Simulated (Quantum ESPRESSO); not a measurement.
Run report: AlFe, band-structure run (part 2 of 2)

The same run, continued: AlFe (2 atoms in the cell); Kohn-Sham DFT of a periodic cell, PBEsol, GBRV 1.5 PBEsol, spin-polarised (Quantum ESPRESSO 7.5); cutoff 761.92 eV, 9×9×9 k-mesh, fermi-dirac of 0.05 eV, collinear spins. The structure derives from an entry of the Crystallography Open Database.

Geometry of the input (Å; fractional positions):
```
2.9100  0.0000  0.0000
0.0000  2.9100  0.0000
0.0000  0.0000  2.9100
Fe 0.5000  0.5000  0.5000
Al 0.0000  0.0000  0.0000
```

**Output, continued**
```
          k = 0.0000 0.1111 0.2222 (  1184 PWs)   bands (ev):

   -73.2465 -39.4657 -39.4485 -39.4418   4.0230  10.5362  10.9564  12.2208
    12.3937  12.7365  15.7525  18.7115  20.7355  23.0389  26.2541  27.9745
    29.8979  31.1138  32.5536

          k = 0.0000 0.1111 0.3333 (  1185 PWs)   bands (ev):

   -73.2451 -39.4836 -39.4470 -39.4403   5.0869   9.6373  11.1714  11.9808
    12.1071  12.7784  14.4328  19.6910  22.0034  22.8984  25.9700  27.5302
    27.5382  30.7947  33.0385

          k = 0.0000 0.1111 0.4444 (  1181 PWs)   bands (ev):

   -73.2443 -39.4952 -39.4459 -39.4393   6.4837   8.1299  11.3423  11.8315
    11.9358  12.8067  13.9809  20.7026  22.4763  23.5673  24.8251  25.4486
    28.5757  29.6940  31.6973

          k = 0.0000 0.2222 0.2222 (  1185 PWs)   bands (ev):

   -73.2453 -39.4646 -39.4638 -39.4405   4.6618  10.7237  10.7997  11.9438
    12.3888  12.5212  15.7501  17.1248  21.5528  23.1575  25.9111  28.5219
    29.9509  30.6410  31.9079

          k = 0.0000 0.2222 0.3333 (  1181 PWs)   bands (ev):

   -73.2440 -39.4819 -39.4625 -39.4390   5.6816   9.9344  11.0875  11.8215
    12.1656  12.5254  14.5909  17.6500  22.0191  22.7495  25.2084  27.9630
    29.8860  30.9279  30.9660

          k = 0.0000 0.2222 0.4444 (  1169 PWs)   bands (ev):

   -73.2431 -39.4935 -39.4614 -39.4380   6.9795   8.6133  11.3993  11.6772
    12.0042  12.5582  13.9683  18.7939  20.3687  24.2112  25.2891  26.0134
    29.3545  31.2944  31.4484

          k = 0.0000 0.3333 0.3333 (  1175 PWs)   bands (ev):

   -73.2427 -39.4804 -39.4798 -39.4375   6.6019  10.0434  10.9093  11.7848
    12.2033  12.2931  14.3716  16.7083  20.1414  23.7828  25.6969  28.2062
    29.5561  29.8520  32.3563

          k = 0.0000 0.3333 0.4444 (  1172 PWs)   bands (ev):

   -73.2418 -39.4915 -39.4788 -39.4366   7.6497   9.3650  11.2003  11.6551
    12.0837  12.2985  13.8617  17.1888  18.4503  24.8427  26.3504  27.1540
    29.1080  29.9003  31.8695

          k = 0.0000 0.4444 0.4444 (  1186 PWs)   bands (ev):

   -73.2409 -39.4903 -39.4902 -39.4356   8.1951  10.1510  11.0275  11.4464
    12.1317  12.1448  13.6273  16.4309  17.2531  25.2575  27.6494  28.4545
    28.8525  29.0582  30.2889

          k = 0.1111 0.1111 0.1111 (  1189 PWs)   bands (ev):

   -73.2472 -39.4497 -39.4492 -39.4492   3.5841  10.8081  10.8081  12.4834
    12.5790  12.5790  17.9287  17.9287  18.7887  24.5848  24.5848  29.6042
    30.3595  30.3595  30.9955

          k = 0.1111 0.1111 0.2222 (  1180 PWs)   bands (ev):

   -73.2460 -39.4651 -39.4481 -39.4478   4.2377  10.6167  10.9696  12.2291
    12.2521  12.6078  15.9553  18.6276  19.3464  24.4621  26.6228  28.1559
    28.2472  30.6160  31.7100

          k = 0.1111 0.1111 0.3333 (  1176 PWs)   bands (ev):

   -73.2447 -39.4829 -39.4466 -39.4463   5.2882   9.7534  11.1811  11.9102
    12.1136  12.6580  14.5488  19.5668  20.4358  23.8320  25.7440  26.9715
    28.2331  31.0628  32.5756

          k = 0.1111 0.1111 0.4444 (  1175 PWs)   bands (ev):

   -73.2438 -39.4945 -39.4456 -39.4453   6.6573   8.2950  11.3824  11.6493
    12.0990  12.6912  13.9985  20.5029  21.8741  22.8079  23.6562  26.7560
    29.1995  31.4754  31.4802

          k = 0.1111 0.2222 0.2222 (  1188 PWs)   bands (ev):

   -73.2449 -39.4640 -39.4632 -39.4466   4.8688  10.8118  10.8264  11.9763
    12.2381  12.3816  16.0368  17.2172  19.7431  24.3801  26.9261  27.5871
    28.4814  29.2642  32.6824

          k = 0.1111 0.2222 0.3333 (  1184 PWs)   bands (ev):

   -73.2435 -39.4813 -39.4619 -39.4451   5.8730  10.0458  11.0633  11.8175
    12.1590  12.4038  14.7811  17.7887  20.6903  22.5383  25.7386  27.4597
    28.7666  30.6301  33.1583

          k = 0.1111 0.2222 0.4444 (  1173 PWs)   bands (ev):

   -73.2427 -39.4928 -39.4608 -39.4441   7.1373   8.7747  11.2528  11.6270
    12.2795  12.4384  14.0247  18.9487  20.5718  22.0489  23.9396  27.7891
    29.4263  31.4218  32.3164

          k = 0.1111 0.3333 0.3333 (  1175 PWs)   bands (ev):

   -73.2422 -39.4797 -39.4792 -39.4436   6.7737  10.1705  10.7962  11.7711
    12.2120  12.3228  14.6254  16.7707  20.3352  21.6886  26.5966  26.6708
    28.0525  33.1807  33.4961

          k = 0.1111 0.3333 0.4444 (  1174 PWs)   bands (ev):

   -73.2413 -39.4909 -39.4782 -39.4426   7.7869   9.5012  10.9376  11.6274
    12.3211  12.4473  13.9705  17.2889  18.5913  22.7077  24.9514  27.1616
    29.1913  31.4848  33.1493

          k = 0.1111 0.4444 0.4444 (  1172 PWs)   bands (ev):

   -73.2405 -39.4897 -39.4896 -39.4416   8.3213  10.2222  10.7166  11.3099
    12.5406  12.5490  13.7002  16.4659  17.2939  23.5363  25.8472  25.8726
    29.9274  30.8038  32.4261

          k = 0.2222 0.2222 0.2222 (  1187 PWs)   bands (ev):

   -73.2437 -39.4628 -39.4618 -39.4618   5.4740  10.8801  10.8801  11.9304
    12.1086  12.1086  16.7777  16.7777  18.3602  25.0956  25.0956  26.1972
    29.4844  29.4844  33.4564

          k = 0.2222 0.2222 0.3333 (  1176 PWs)   bands (ev):

   -73.2424 -39.4797 -39.4608 -39.4601   6.4249  10.2980  10.9021  11.9094
    12.0400  12.2954  15.2255  17.8262  18.8808  22.7963  23.5677  26.3304
    30.0700  31.4323  33.3735

          k = 0.2222 0.2222 0.4444 (  1172 PWs)   bands (ev):

   -73.2415 -39.4911 -39.4597 -39.4590   7.5726   9.2179  10.8843  11.8388
    12.1737  12.6696  14.1595  19.1235  19.9237  20.8651  21.7244  26.9439
    30.6458  31.6654  33.4468

          k = 0.2222 0.3333 0.3333 (  1175 PWs)   bands (ev):

   -73.2411 -39.4782 -39.4776 -39.4588   7.2608  10.3977  10.5478  11.8364
    12.2857  12.3941  15.3183  16.8845  19.2674  20.8923  23.8752  24.3099
    30.6133  31.8015  33.9205

          k = 0.2222 0.3333 0.4444 (  1176 PWs)   bands (ev):

   -73.2402 -39.4892 -39.4767 -39.4577   8.1641   9.7821  10.5207  11.8114
    12.4026  12.9908  14.2964  17.5534  18.9365  20.3402  22.3231  24.8844
    29.3177  32.3951  35.7090

          k = 0.2222 0.4444 0.4444 (  1174 PWs)   bands (ev):

   -73.2393 -39.4880 -39.4879 -39.4567   8.6665  10.1417  10.2617  11.6607
    13.1016  13.2503  14.1019  16.5483  17.4164  21.2426  23.1826  23.3288
    27.6013  33.5079  36.2493

          k = 0.3333 0.3333 0.3333 (  1169 PWs)   bands (ev):

   -73.2397 -39.4766 -39.4758 -39.4758   7.9686  10.3091  10.3091  12.3116
    12.4714  12.4714  16.3484  16.3484  17.9832  21.5308  21.5308  22.4099
    28.5100  34.6392  34.6392

          k = 0.3333 0.3333 0.4444 (  1169 PWs)   bands (ev):

   -73.2389 -39.4874 -39.4752 -39.4747   8.6745   9.9233  10.1702  12.4702
    12.5205  13.4327  14.8205  17.6153  18.1934  19.6138  20.5960  22.7551
    26.8303  35.3436  36.9447

          k = 0.3333 0.4444 0.4444 (  1169 PWs)   bands (ev):

   -73.2380 -39.4862 -39.4861 -39.4738   9.1189   9.9100   9.9189  12.5669
    13.3108  14.0175  15.0528  16.5876  17.4887  19.5242  20.9005  21.2354
    25.0668  36.8279  39.0394

          k = 0.4444 0.4444 0.4444 (  1151 PWs)   bands (ev):

   -73.2372 -39.4850 -39.4849 -39.4849   9.4804   9.7392   9.7392  13.3675
    13.3675  14.9513  16.1336  16.1336  17.1419  19.2084  19.2084  19.8764
    23.4069  39.5938  39.5938

 ------ SPIN DOWN ----------

          k = 0.0000 0.0000 0.0000 (  1189 PWs)   bands (ev):

   -72.3938 -38.6126 -38.6126 -38.6126   2.9111  11.1453  11.1453  13.6151
    13.6151  13.6151  19.2483  19.2483  19.2483  22.4318  22.4318  27.8188
    34.4176  34.4176  34.4176

          k = 0.0000 0.0000 0.1111 (  1189 PWs)   bands (ev):

   -72.3933 -38.6192 -38.6121 -38.6121   3.1367  11.0920  11.2142  13.4652
    13.4652  13.6296  17.7521  19.5888  19.5888  22.3636  23.7572  28.5696
    32.4117  32.4117  34.1998

          k = 0.0000 0.0000 0.2222 (  1189 PWs)   bands (ev):

   -72.3921 -38.6358 -38.6107 -38.6107   3.8037  10.7304  11.3957  13.1303
    13.1303  13.6667  15.8235  20.5020  20.5020  22.1720  25.2202  29.8313
    29.8313  30.8980  32.0607

          k = 0.0000 0.0000 0.3333 (  1193 PWs)   bands (ev):

   -72.3907 -38.6547 -38.6091 -38.6091   4.8812   9.6419  11.6164  12.8041
    12.8041  13.7092  14.7966  21.8091  21.8091  21.9168  26.2875  27.4631
    27.4631  30.6052  31.4390

          k = 0.0000 0.0000 0.4444 (  1177 PWs)   bands (ev):

   -72.3898 -38.6669 -38.6080 -38.6080   6.3053   8.0072  11.7698  12.6136
    12.6136  13.7373  14.5365  21.7259  23.3765  23.3765  25.3841  25.3841
    27.2598  29.7657  29.8874

          k = 0.0000 0.1111 0.1111 (  1185 PWs)   bands (ev):

   -72.3928 -38.6188 -38.6184 -38.6115   3.3604  11.1270  11.2127  13.2900
    13.4414  13.5271  17.7818  18.3127  19.9190  22.9910  24.6214  29.1643
    30.4725  32.4736  32.5317

          k = 0.0000 0.1111 0.2222 (  1184 PWs)   bands (ev):

   -72.3916 -38.6352 -38.6172 -38.6101   4.0211  10.8287  11.3764  12.9304
    13.1472  13.5407  16.0157  18.8482  20.8099  23.0459  26.2683  28.0667
    29.9537  31.1679  32.6078

          k = 0.0000 0.1111 0.3333 (  1185 PWs)   bands (ev):

   -72.3902 -38.6540 -38.6155 -38.6085   5.0865   9.7759  11.6207  12.6530
    12.8311  13.5878  14.8871  19.8202  22.0933  22.8703  26.0658  27.5410
    27.6087  30.8806  33.0961

          k = 0.0000 0.1111 0.4444 (  1181 PWs)   bands (ev):

   -72.3893 -38.6662 -38.6144 -38.6075   6.4865   8.1829  11.8155  12.4845
    12.6445  13.6197  14.5390  20.7704  22.5295  23.6580  24.8555  25.5327
    28.5751  29.7947  31.7857

          k = 0.0000 0.2222 0.2222 (  1185 PWs)   bands (ev):

   -72.3904 -38.6340 -38.6332 -38.6087   4.6612  11.0889  11.1075  12.5764
    13.1380  13.3045  16.0136  17.4033  21.6452  23.1554  26.0248  28.4986
    29.9687  30.7188  31.9373

          k = 0.0000 0.2222 0.3333 (  1181 PWs)   bands (ev):

   -72.3890 -38.6522 -38.6318 -38.6072   5.6857  10.1370  11.4615  12.3937
    12.8985  13.3057  15.0220  17.9209  22.0901  22.8476  25.2470  28.0163
    29.8812  30.9467  31.0145

          k = 0.0000 0.2222 0.4444 (  1169 PWs)   bands (ev):

   -72.3881 -38.6644 -38.6306 -38.6062   6.9962   8.6991  11.8391  12.1937
    12.7240  13.3426  14.5217  19.0200  20.5131  24.2951  25.2519  26.0966
    29.4240  31.2615  31.4755

          k = 0.0000 0.3333 0.3333 (  1175 PWs)   bands (ev):

   -72.3876 -38.6506 -38.6500 -38.6056   6.6218  10.3728  11.0566  12.2810
    12.9418  13.0527  14.8092  17.1049  20.3209  23.8652  25.6876  28.2299
    29.6664  29.8572  32.3427

          k = 0.0000 0.3333 0.4444 (  1172 PWs)   bands (ev):

   -72.3867 -38.6623 -38.6490 -38.6046   7.7199   9.5044  11.4355  12.0664
    12.8169  13.0567  14.4128  17.5296  18.7428  24.8669  26.3050  27.2625
    29.1306  29.9804  31.8294

          k = 0.0000 0.4444 0.4444 (  1186 PWs)   bands (ev):

   -72.3858 -38.6610 -38.6609 -38.6036   8.3787  10.3309  11.0392  11.7054
    12.8732  12.8893  14.2182  16.7956  17.7308  25.2106  27.6077  28.5822
    28.8460  29.1886  30.2393

          k = 0.1111 0.1111 0.1111 (  1189 PWs)   bands (ev):

   -72.3924 -38.6184 -38.6179 -38.6179   3.5820  11.1955  11.1955  13.2299
    13.3563  13.3563  18.0677  18.0677  18.8864  24.6015  24.6015  29.6778
    30.4299  30.4299  31.0391

          k = 0.1111 0.1111 0.2222 (  1180 PWs)   bands (ev):

   -72.3911 -38.6346 -38.6168 -38.6164   4.2361  10.9185  11.3811  12.9308
    12.9764  13.3884  16.2305  18.7871  19.4656  24.4452  26.6256  28.2589
    28.3136  30.6478  31.7771

          k = 0.1111 0.1111 0.3333 (  1176 PWs)   bands (ev):

   -72.3897 -38.6533 -38.6151 -38.6148   5.2890   9.9066  11.6294  12.5845
    12.7904  13.4465  15.0074  19.7141  20.5534  23.8357  25.8182  27.0507
    28.2410  31.0765  32.6483

          k = 0.1111 0.1111 0.4444 (  1175 PWs)   bands (ev):

   -72.3888 -38.6655 -38.6140 -38.6137   6.6631   8.3578  11.8619  12.2909
    12.7706  13.4854  14.5588  20.5947  21.9785  22.9062  23.7455  26.7637
    29.1829  31.5155  31.5852

          k = 0.1111 0.2222 0.2222 (  1188 PWs)   bands (ev):

   -72.3899 -38.6334 -38.6326 -38.6152   4.8690  11.1317  11.1950  12.6108
    12.9530  13.1242  16.3187  17.4955  19.8804  24.4125  26.9828  27.6163
    28.5094  29.2962  32.7458

          k = 0.1111 0.2222 0.3333 (  1184 PWs)   bands (ev):

   -72.3885 -38.6516 -38.6312 -38.6135   5.8793  10.2569  11.4665  12.4047
    12.8288  13.1476  15.2227  18.0575  20.8129  22.6448  25.7951  27.4787
    28.7973  30.6111  33.1953

          k = 0.1111 0.2222 0.4444 (  1173 PWs)   bands (ev):

   -72.3876 -38.6637 -38.6300 -38.6125   7.1599   8.8677  11.7603  12.1342
    12.9228  13.1916  14.5827  19.1739  20.7216  22.1406  24.0410  27.7567
    29.4365  31.4632  32.3244

          k = 0.1111 0.3333 0.3333 (  1175 PWs)   bands (ev):

   -72.3872 -38.6499 -38.6493 -38.6119   6.7984  10.5115  11.0019  12.3057
    12.8806  13.0155  15.0621  17.1628  20.5152  21.7907  26.6903  26.6935
    28.0393  33.2090  33.4019

          k = 0.1111 0.3333 0.4444 (  1174 PWs)   bands (ev):

   -72.3863 -38.6616 -38.6483 -38.6109   7.8661   9.6471  11.2775  12.0892
    13.0061  13.0721  14.5196  17.6269  18.8668  22.7568  25.0605  27.1733
    29.1865  31.5684  33.2943

          k = 0.1111 0.4444 0.4444 (  1172 PWs)   bands (ev):

   -72.3854 -38.6603 -38.6602 -38.6099   8.5143  10.4149  10.8692  11.6963
    13.1398  13.1521  14.2798  16.8264  17.7445  23.5243  25.9178  25.9713
    29.9853  30.9093  32.4616

          k = 0.2222 0.2222 0.2222 (  1187 PWs)   bands (ev):

   -72.3887 -38.6322 -38.6310 -38.6310   5.4782  11.2376  11.2376  12.5541
    12.7685  12.7685  17.0720  17.0720  18.5855  25.1828  25.1828  26.2141
    29.4783  29.4783  33.5531

          k = 0.2222 0.2222 0.3333 (  1176 PWs)   bands (ev):

   -72.3873 -38.6499 -38.6300 -38.6293   6.4408  10.5489  11.3473  12.4701
    12.6726  12.9224  15.6596  18.1017  19.0817  22.9259  23.6556  26.3755
    30.0403  31.4247  33.5198

          k = 0.2222 0.2222 0.4444 (  1172 PWs)   bands (ev):

   -72.3864 -38.6619 -38.6289 -38.6282   7.6197   9.3377  11.4046  12.3232
    12.8643  13.2490  14.7133  19.3631  20.0586  21.0364  21.8581  26.9669
    30.5909  31.8460  33.4398

          k = 0.2222 0.3333 0.3333 (  1175 PWs)   bands (ev):

   -72.3860 -38.6483 -38.6477 -38.6279   7.3037  10.7813  10.8625  12.3983
    12.8304  12.9782  15.7262  17.2502  19.4380  21.0703  24.0113  24.3484
    30.7296  31.8353  33.8623

          k = 0.2222 0.3333 0.4444 (  1176 PWs)   bands (ev):

   -72.3851 -38.6599 -38.6467 -38.6268   8.2745   9.9721  10.9497  12.3196
    12.9705  13.5161  14.8153  17.8593  19.1425  20.4897  22.4732  24.9432
    29.5328  32.3363  35.6533

          k = 0.2222 0.4444 0.4444 (  1174 PWs)   bands (ev):

   -72.3842 -38.6586 -38.6585 -38.6257   8.8892  10.4360  10.5508  12.0798
    13.6253  13.7111  14.5876  16.8858  17.7694  21.3133  23.3367  23.4316
    27.8419  33.4303  36.2612

          k = 0.3333 0.3333 0.3333 (  1169 PWs)   bands (ev):

   -72.3846 -38.6466 -38.6458 -38.6458   8.0564  10.7062  10.7062  12.7959
    12.9888  12.9888  16.6915  16.6915  18.1917  21.7239  21.7239  22.4728
    28.7192  34.5717  34.5717

          k = 0.3333 0.3333 0.4444 (  1169 PWs)   bands (ev):

   -72.3837 -38.6579 -38.6451 -38.6446   8.8496  10.2173  10.6068  12.9518
    13.0122  13.9046  15.2531  17.8568  18.2875  19.8982  20.8230  22.8594
    27.0633  35.2615  36.8732

          k = 0.3333 0.4444 0.4444 (  1169 PWs)   bands (ev):

   -72.3828 -38.6566 -38.6565 -38.6436   9.3938  10.2808  10.2897  13.0191
    13.8664  14.3554  15.3653  16.8450  17.6252  19.7847  21.1330  21.3999
    25.3211  36.7360  38.9468

          k = 0.4444 0.4444 0.4444 (  1151 PWs)   bands (ev):

   -72.3820 -38.6554 -38.6553 -38.6553   9.8223  10.1329  10.1329  13.9373
    13.9373  15.1355  16.2817  16.2817  17.1318  19.5635  19.5635  20.1426
    23.6832  39.4914  39.4914

     the Fermi energy is    13.1748 ev

!    total energy              =    -256.90666436 Ry
     estimated scf accuracy    <          1.2E-10 Ry
     smearing contrib. (-TS)   =      -0.00143117 Ry
     internal energy E=F+TS    =    -256.90523319 Ry

     The total energy is F=E-TS. E is the sum of the following terms:
     one-electron contribution =    -163.87101545 Ry
     hartree contribution      =      90.93223253 Ry
     xc contribution           =     -33.23828938 Ry
     ewald contribution        =    -150.72816090 Ry

     total magnetization       =     0.67 Bohr mag/cell
     absolute magnetization    =     0.80 Bohr mag/cell

     convergence has been achieved in  17 iterations

     Forces acting on atoms (cartesian axes, Ry/au):

     atom    1 type  1   force =     0.00000000    0.00000000    0.00000000
     atom    2 type  2   force =     0.00000000    0.00000000    0.00000000

     Total force =     0.000000     Total SCF correction =     0.000000

     Computing stress (Cartesian axis) and pressure

          total   stress  (Ry/bohr**3)                   (kbar)     P=     -112.35
  -0.00076377   0.00000000   0.00000000         -112.35        0.00        0.00
   0.00000000  -0.00076377   0.00000000            0.00     -112.35        0.00
   0.00000000   0.00000000  -0.00076377            0.00        0.00     -112.35

=------------------------------------------------------------------------------=
   JOB DONE.
=------------------------------------------------------------------------------=
```

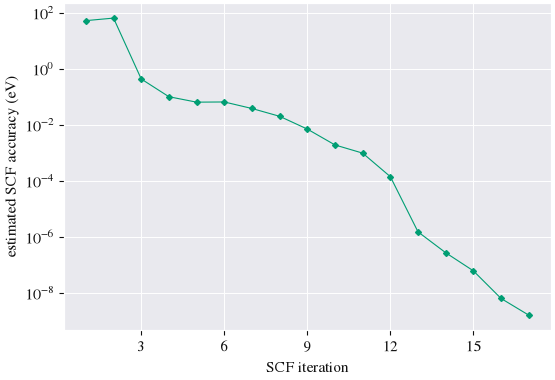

Fig. 1: Convergence of the self-consistent field: estimated SCF accuracy against the iteration. The field takes 17 iterations in all.

**Results in brief**

```json
{"quantity": "outcome", "value": "converged"}
{"quantity": "space group (tolerance 0.01 Å)", "value": "Pm-3m (221)"}
{"quantity": "electrons treated", "value": "19"}
{"quantity": "free energy", "value": "−3495.3932 eV"}
{"quantity": "Fermi energy", "value": "13.175 eV"}
{"quantity": "gap on the k-point mesh", "value": "none (metallic)"}
{"quantity": "net moment of the cell", "value": "0.67 μB"}
{"quantity": "integrated absolute moment", "value": "0.80 μB"}
{"quantity": "pressure", "value": "−11.24 GPa"}
{"quantity": "largest force (length of the vector)", "value": "under 0.001 eV/Å"}
{"quantity": "wall time", "value": "30 s (CPU time 59 s)"}
{"quantity": "peak memory", "value": "0.24 GiB"}
```

**Notes**

The cell is under a tension of 11.2 GPa at this level, so it is not at its volume of zero pressure.

Hardware: 2 MPI ranks of Intel Xeon Platinum 8488C (Sapphire Rapids). The host was shared with other jobs.
